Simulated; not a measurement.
A series of calculations on TaAs2

### Relaxation

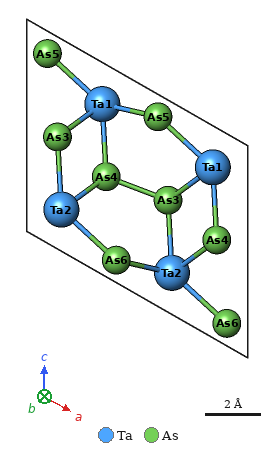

This is the input geometry for a relaxation of crystalline TaAs2 (set up in C2/m). Style: ball-and-stick. Shown: the conventional cell (2 times the calculation's cell), along the b axis. Lengths and directions refer to the drawn axes.

Level of theory: DFT PBE, scalar-relativistic, plane waves, PAW.

Input
```yaml
crystal:
  lattice:
    - [4.683749572, -1.7099525662, 0.0]
    - [4.683749572, 1.7099525662, 0.0]
    - [-3.8745662758, 0.0, 6.7702717248]
  atoms:
    - { symbol: Ta, position: [0.84251006, 0.84251006, 0.80383671] }
    - { symbol: Ta, position: [0.15748994, 0.15748994, 0.19616329] }
    - { symbol: As, position: [0.13975319, 0.13975319, 0.52783753] }
    - { symbol: As, position: [0.86024681, 0.86024681, 0.47216247] }
    - { symbol: As, position: [0.5943456, 0.5943456, 0.89408287] }
    - { symbol: As, position: [0.4056544, 0.4056544, 0.10591713] }
basis:
  ecutwfc: 420
kpoints:
  mp_grid: { grid: [12, 12, 6] }
hamiltonian:
  xc: pbe
scf:
  occupations: { method: gaussian, width: 0.1 }
output:
  forces: true
  stress: true
  eigenvalues: true
  write_density: true
  write_potential: true
  elf: true
  volumetric_format: npy
relax:
  adjacent_minimum: "off"
  f_tol: 0.005
  max_steps: 80
  cell: { stress_tol: 0.05 }
```

Command:
```bash
dft run input.yaml --threads 1 --pin off --max-ram 2560MiB --backend cpu --events-out ev --progress --plain --runs-dir out
```

### Predict the outcome.

The largest moves relative to the cell, 0.012 Å, are those of As5 and As6. As5 goes roughly along −c. Largest moves by element: As 0.012 Å, Ta 0.005 Å. The drawn cell changes as follows: a 9.367 → 9.436 Å (+0.7 %), b 3.420 → 3.419 Å (0.0 %), c 7.801 → 7.840 Å (+0.5 %); the volume changes by +1.3 %. Some distances before and after: As3–As4 2.432 → 2.465 Å, Ta1–As6 2.728 → 2.742 Å, Ta1–As5 2.708 → 2.722 Å, Ta1–As3 2.665 → 2.679 Å. The space group stays C2/m (No. 12). After 3 accepted moves (5 points after the start) the energy has fallen by 2.5 meV per atom. The largest force component goes from 0.15 to 0.0024 eV/Å. Pressure: 2.12 GPa at the start and 0.00 GPa at the end. The line search rejected the trial step at point 1 of the run, counted from 0. At 1 point the geometry stayed and the basis and grid were re-selected for the new cell (energy shift of 0.1 meV per atom at most each time).

### A change

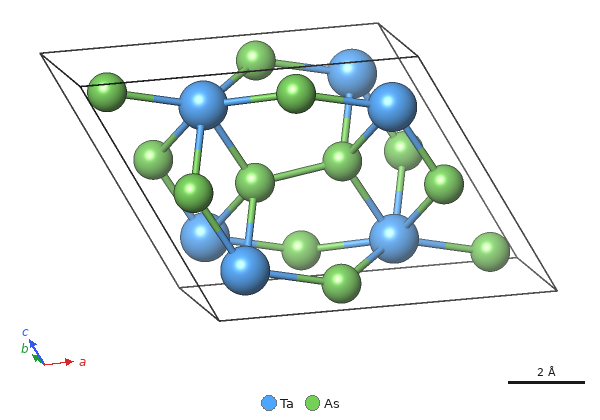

This is crystalline TaAs₂ (set up in C2/m). A ball-and-stick model of the cell of the calculation, seen from a free direction.

These are results of DFT PBE, scalar-relativistic, plane waves, PAW, not measurements. Set-up: plane-wave cutoff 420 eV; k-point mesh 6 × 10 × 6; occupations gaussian; smearing width 0.1 eV; no spin polarisation.

Change: Biaxial strain in the a–b plane, +2.0 %, is applied. The c axis and the atoms are relaxed.

The input:
```yaml
crystal:
  lattice:
    - [9.6245759158, 0.0, 0.0]
    - [0.0, 3.487433792, 0.0]
    - [-3.9634486391, 0.0, 6.7272063809]
  atoms:
    - { symbol: Ta, position: [0.3428335426, 0.5, 0.8045841514] }
    - { symbol: Ta, position: [0.6571664574, 0.5, 0.1954158486] }
    - { symbol: Ta, position: [0.8428335426, 0.0, 0.8045841514] }
    - { symbol: Ta, position: [0.1571664574, 0.0, 0.1954158486] }
    - { symbol: As, position: [0.1402403227, 0.0, 0.5277242195] }
    - { symbol: As, position: [0.8597596773, 0.0, 0.4722757805] }
    - { symbol: As, position: [0.0938547868, 0.5, 0.8922878701] }
    - { symbol: As, position: [0.9061452132, 0.5, 0.1077121299] }
    - { symbol: As, position: [0.6402403227, 0.5, 0.5277242195] }
    - { symbol: As, position: [0.3597596773, 0.5, 0.4722757805] }
    - { symbol: As, position: [0.5938547868, 0.0, 0.8922878701] }
    - { symbol: As, position: [0.4061452132, 0.0, 0.1077121299] }
basis:
  ecutwfc: 420
kpoints:
  mp_grid: { grid: [6, 10, 6] }
hamiltonian:
  xc: pbe
scf:
  occupations: { method: gaussian, width: 0.1 }
output:
  forces: true
  stress: true
  eigenvalues: true
relax:
  adjacent_minimum: "off"
  f_tol: 0.008
  max_steps: 40
  cell: { stress_tol: 0.015, fix: [a, b, gamma] }
```

Launched with:
```bash
dft run input.yaml --threads 1 --pin off --max-ram 2560MiB --backend cpu --events-out ev --progress --plain --runs-dir out
```

What is the effect?

Answer. Cell: a 9.436 → 9.625 Å (+2.0 %), b 3.419 → 3.487 Å (+2.0 %), c 7.840 → 7.828 Å (−0.1 %), β 119.7° → 120.6°. Volume +2.9 %. The largest moves relative to the cell, 0.011 Å, are those of As7, As8, As11 and As12. As8 goes along [2 0 1]. By element the largest moves are As 0.011 Å, Ta 0.004 Å. Among the bonded contacts that change: As–Ta 2.746 → 2.751 to 2.812 Å, As–Ta 2.722 → 2.764 Å, As–As 2.465 → 2.503 Å, Ta–Ta 3.028 → 3.015 Å. The space group stays C2/m (No. 12). It costs 12.2 meV per atom. The pressure goes from 0.0 to −3.4 GPa. The principal stresses (compression positive) are −4.2 GPa along b, −6.1 GPa along a, none along the third axis.

Drawn alike, the variant:

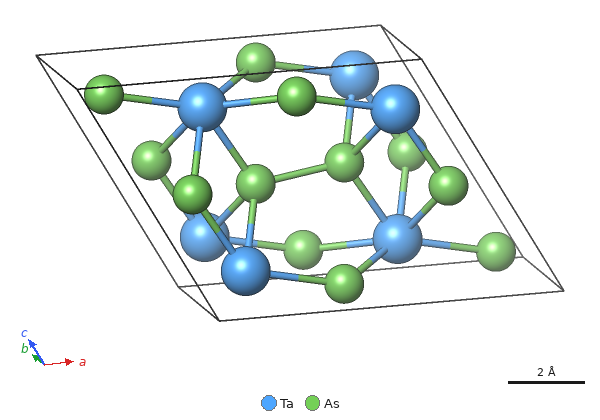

### Series

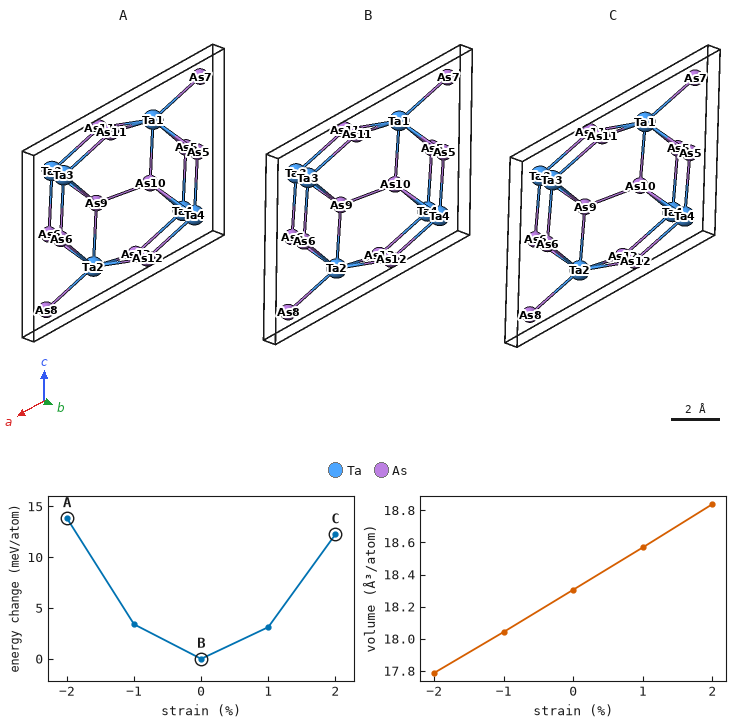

Members of a series of calculations on a crystal of TaAs₂ (set up in C2/m), marked on the first curve. Style: ball-and-stick. Shown: the cell of the calculation, from a free direction.

Level of theory: DFT PBE, scalar-relativistic, plane waves, PAW. Set-up: plane-wave cutoff 420 eV; k-point mesh 6 × 10 × 6; occupations gaussian; smearing width 0.1 eV; no spin polarisation.

Q: Which kind of strain is it, and how does the structure respond?

A: Biaxial strain in the a–b plane, c and atoms relaxed. A (strain −2.0 %): energy change 13.8 meV/atom, volume 17.79 Å³ per atom. B (strain 0.0 %): energy change 0.0 meV/atom, volume 18.31 Å³ per atom. C (strain 2.0 %): energy change 12.2 meV/atom, volume 18.84 Å³ per atom. The rest compares A with C. The drawn cell changes as follows: a 9.247 → 9.625 Å (+4.1 %), b 3.351 → 3.487 Å (+4.1 %), c 7.857 → 7.828 Å (−0.4 %), β 118.7° → 120.6°; the volume changes by +5.9 %. Near-neighbour distances before and after: As–Ta 2.698 → 2.812 Å, As–Ta 2.675 → 2.688 to 2.764 Å, As–As 2.428 → 2.503 Å.

Wall time of the runs, where recorded: PBE single point (12 atoms), 38 s; PBE cell relaxation (5 runs, 6 to 12 atoms), 2 to 4.8 min each. They ran on one thread of AMD EPYC 9R45 (Zen 5). This isn't a like-for-like benchmark. The hosts were shared, so the times are rough. The program was a development build.
